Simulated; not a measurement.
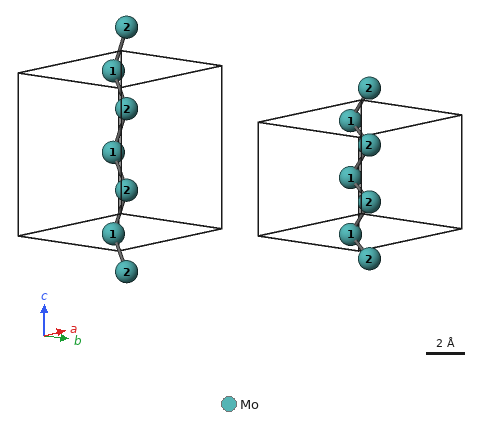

Two geometries of a wire of composition Mo, drawn at one scale. One is the start of a relaxation, the other its converged end. The picture is a ball-and-stick view of the 2 repeat of the cell, with the vacuum cut short, seen from a free direction.

All numbers below come from DFT PBE, scalar-relativistic, plane waves, PAW. Set-up: plane-wave cutoff 420 eV; k-point mesh 1 × 1 × 15; occupations gaussian; smearing width 0.05 eV; collinear spin; cell relaxed at fixed a, b, alpha, beta, gamma; force threshold 0.01 eV/Å; at most 45 steps.

Question: Which geometry has the lower energy?

Answer: The right one is the relaxed one. Case: zigzag chain of atoms. The largest moves relative to the structure's centre, 0.24 Å, are those of Mo1 and Mo2. Along the periodic axis the drawn cell goes c 8.868 → 6.189 Å (−30.2 %). Among the contacts that change: Mo1–Mo2 2.479 → 2.216 Å. Bond angles that change, for instance: Mo2–Mo1–Mo2 126.9° → 88.6°. After 8 accepted moves (9 points after the start) the energy has fallen by 3.254 eV per cell of the calculation. Largest force component: 1.1 eV/Å at the start, 0.0097 eV/Å at the end. The SCF was repeated once at an unchanged geometry on a basis and grid sized afresh for the cell, which shifted the energy by 1.3 meV per cell of the calculation at most. The program noted that the starting moments weren't kept. The run may lie on a higher electronic state than the lowest, so the end point isn't shown to be the ground-state structure. Cost: 5.1 min on 2 threads of Intel(R) Xeon(R) Processor @ 2.50GHz (Skylake/Cascade Lake), on a shared host, peak memory 0.66 GiB.

Limits of the set-up: the k-point mesh may be coarse for a cell with partly filled bands.
